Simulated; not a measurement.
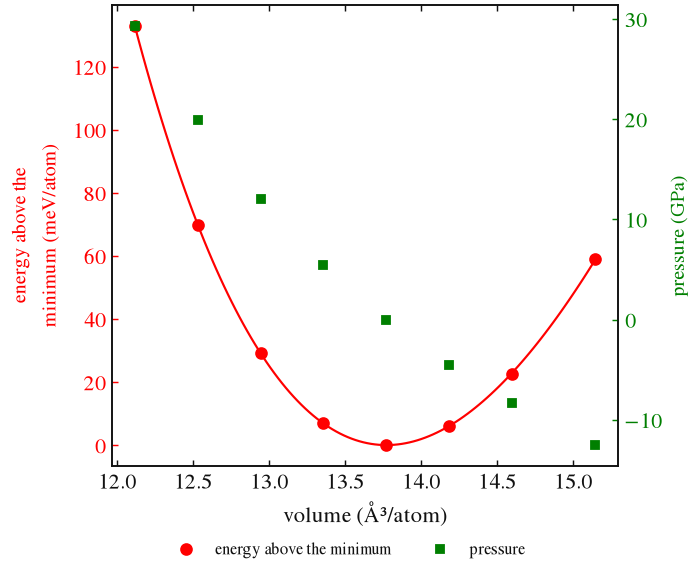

The plot gives the computed energy above the minimum and pressure against volume for FeGe, space group P6/mmm (No. 191).

Cell as given: a = 4.899 Å, b = 4.899 Å, c = 3.975 Å, α = 90.00°, β = 90.00°, γ = 120.00°; 6 atoms.

Method: third-order Birch-Murnaghan fit to density functional energies at scaled volumes of the given relaxed cell, shape and atoms relaxed at each volume (as far as symmetry leaves them free); energies count from the fitted minimum; plane waves with PAW datasets, Γ-centred k mesh. Level: PBEsol, collinear spin. The state reached is ferromagnetic.

wave cutoff 420 eV; k mesh 12×12×10; occupations Gaussian; smearing width 0.1 eV.

Question: Give the fitted equation-of-state parameters.

Answer: A third-order Birch–Murnaghan fit gives V0 = 13.77 Å³/atom, B0 = 166 GPa and B′ = 5.0.

Question: How does the pressure vary with volume?

Answer: It falls from 29.26 GPa at volume 12.119 Å³/atom to −12.52 GPa at 15.148 Å³/atom, and changes sign near 13.77 Å³/atom.

Wall-clock times with 6 atoms in the input, where recorded: PBEsol fixed-volume relaxation (7 runs), 79 s to 3.3 min each on 2 threads; PBEsol cell relaxation, 5.8 min on one thread. They ran on various Arm Neoverse and Intel Xeon processors. This isn't a like-for-like benchmark. The hosts were shared, so the times are rough. The program was a development build.
